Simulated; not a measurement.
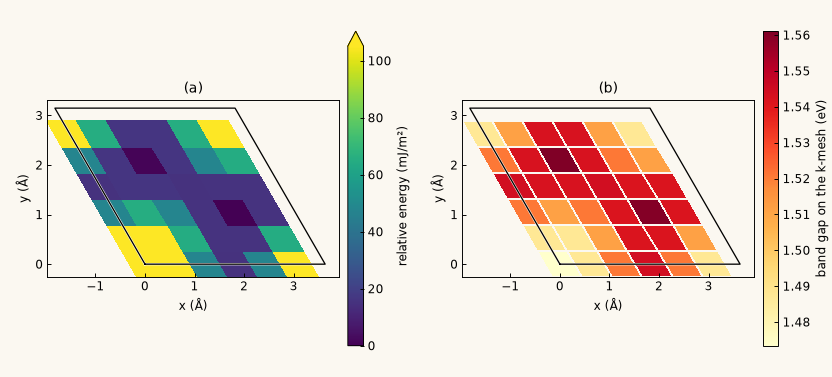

A bilayer of two ZrBrN sheets (12 atoms in the cell). The upper layer of a bilayer is slid over the lower one; relaxed at each slide: nothing; the origin of the map has Br7 above Br6; the distance between the facing planes is held at 3.23 Å. Places are given modulo a cell vector. The map is drawn in real space over the plane of the slide. The grid has 6 × 6 points; 10 points were computed and 26 follow by symmetry. Energies: mJ/m², counted from the lowest grid point. At a held distance the lowest stacking need not be the one that binds best once the distance relaxes. All numbers below come from an electronic-structure code, DFT PBE+D3(BJ), scalar-relativistic, plane waves, PAW. Settings: cutoff 420 eV, k-mesh 9×9×1, gaussian smearing 0.05 eV, no spin polarisation.

Panel (a) is the energy and panel (b) the computed band gap on the k-mesh on the same grid.

Drawn: one coloured cell a grid point, the outline of one cell of the plane, one colour for all values above the top of the scale.

Q: How does the band gap on the k-mesh vary over the map, and what is it at the lowest grid point?

A: It runs from 1.47 eV at (0/6, 0/6) of the cell vectors to 1.56 eV at (2/6, 4/6) of the cell vectors. At the lowest grid point, (4/6, 2/6) of the cell vectors, it is 1.56 eV.

Time and hardware: the run behind this (12 atoms in its input) took 22 min of wall time on one thread of Arm Neoverse N1. The command was `dft run input.yaml --threads 1 --pin off --max-ram 3072MiB --backend cpu --events-out ev --progress --plain --runs-dir out`. The host was shared with other jobs. The program was a development build.
